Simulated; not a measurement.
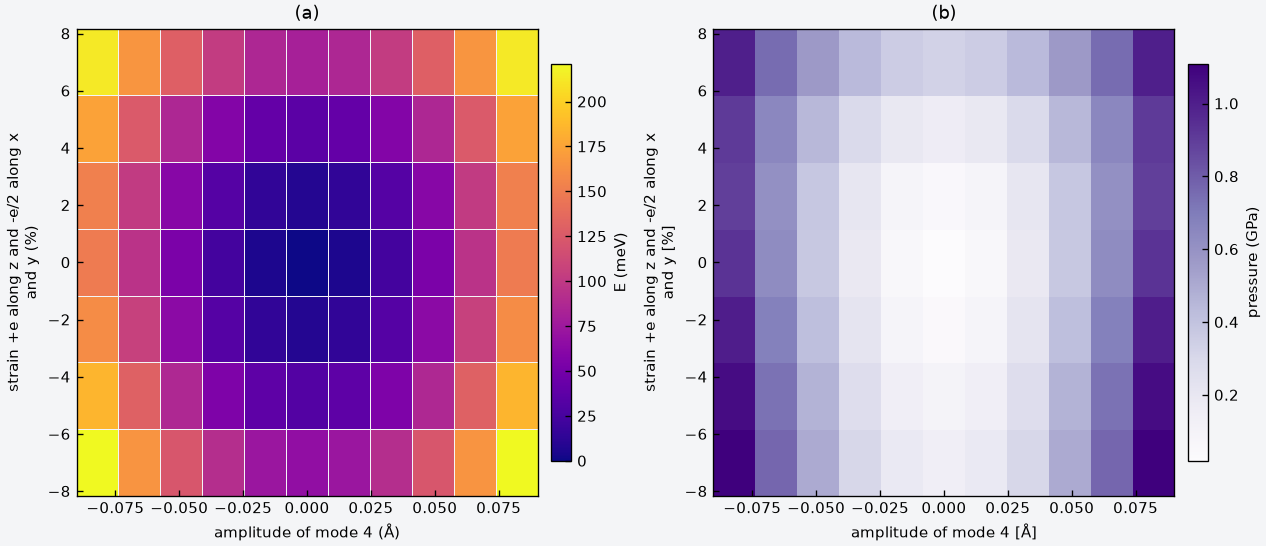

Ge (Fd-3m, No. 227; 2 atoms in the cell). The energy is mapped over a normal mode and a strain (zone-centre modes of the 2-atom cell of this scan) (x, y and z along the cube axes). First axis: amplitude of mode 4 (289 cm⁻¹), largest displacement in the unstrained cell. Second axis: strain +e along z and -e/2 along x and y. Nothing is relaxed (the pattern is fixed in fractional coordinates). The grid has 11 × 7 points; 42 points were computed and 35 follow by symmetry. Points are written as (first, second). All energies are given in meV per cell relative to the lowest grid point. One point of the grid has a gap on the k-mesh. All numbers below come from DFT LDA, scalar-relativistic, plane waves, PAW. Settings: cutoff 420 eV, k-mesh 14×14×14, gaussian smearing 0.15 eV, no spin polarisation.

Panel (a) is the energy and panel (b) the computed pressure on the same grid.

Drawn: one coloured cell a grid point.

**How does the pressure vary over the map, and what is it at the lowest grid point?**

It runs from 0.02 GPa at (0.000 Å, 0.00 %) to 1.11 GPa at (−0.082 Å, −7.00 %). At the lowest grid point, (0.000 Å, 0.00 %), it is 0.02 GPa.

PAW datasets: the set soft_1.

Cost: the run behind this (2 atoms in its input) took 5.9 min of wall time on one thread of AMD EPYC 9R45 (Zen 5). The command was `dft run input.yaml --threads 1 --pin off --max-ram 2048MiB --backend cpu --events-out ev --progress --plain --runs-dir out`. The host was shared with other jobs. The program was a development build.
